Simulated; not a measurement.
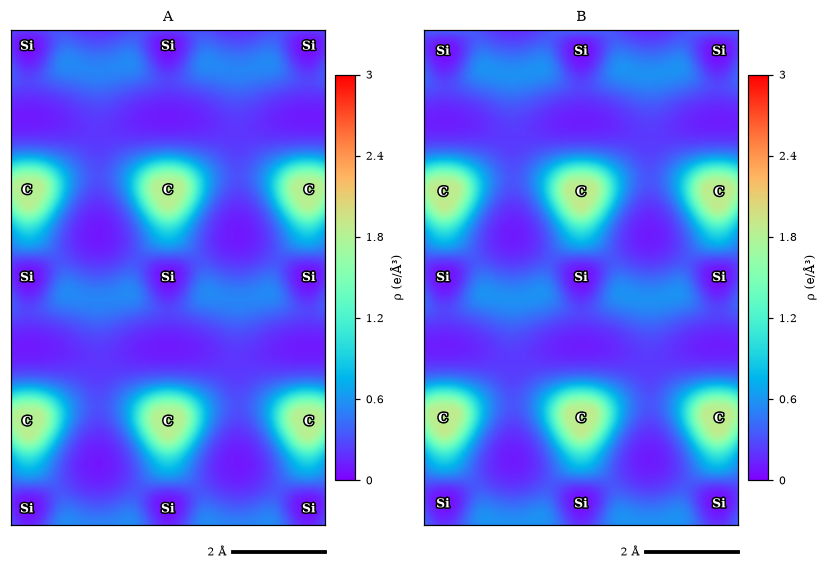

SiC. The valence pseudo-density of two cells that differ in size, on the (010) plane of each (indices in the axes of the calculation cell), at one length scale and on one colour scale: A has 10.3 Å³ an atom and B 9.6.

Level of theory: DFT PBE, scalar-relativistic, plane waves, PAW.

In a PAW calculation such maps are meaningful between the atoms, not at the nuclei.

The larger cell:

```xyz
4
Lattice="3.0691 0.0000 0.0000 -1.5345 2.6579 0.0000 0.0000 0.0000 5.0359" Properties=species:S:1:pos:R:3 pbc="T T T"
Si    0.0000    1.7719    0.0232
Si    1.5346    0.8860    2.5411
C     0.0000    1.7719    1.9157
C     1.5346    0.8860    4.4336
```

The smaller cell: a = 3.004 Å, b = 3.004 Å, c = 4.927 Å, α = 90.00°, β = 90.00°, γ = 120.00°.

**What does the compression do to the bonding and the properties?**

From the larger cell to the smaller, Si–C goes from 1.89 to 1.85 Å, and the density at its midpoint from 0.87 to 0.93 e/Å³; the pressure goes from 5 to 22 GPa; the Kohn–Sham gap goes from 2.3 eV to 2.1 eV.

Timing: of two timed runs behind this (PBE cell relaxation; inputs of 4 atoms), the shorter took 23 s of wall time and the longer 26 s, on one thread of Intel Xeon Platinum 8375C (Ice Lake). The hosts were shared, so the times are rough. The program was a development build.
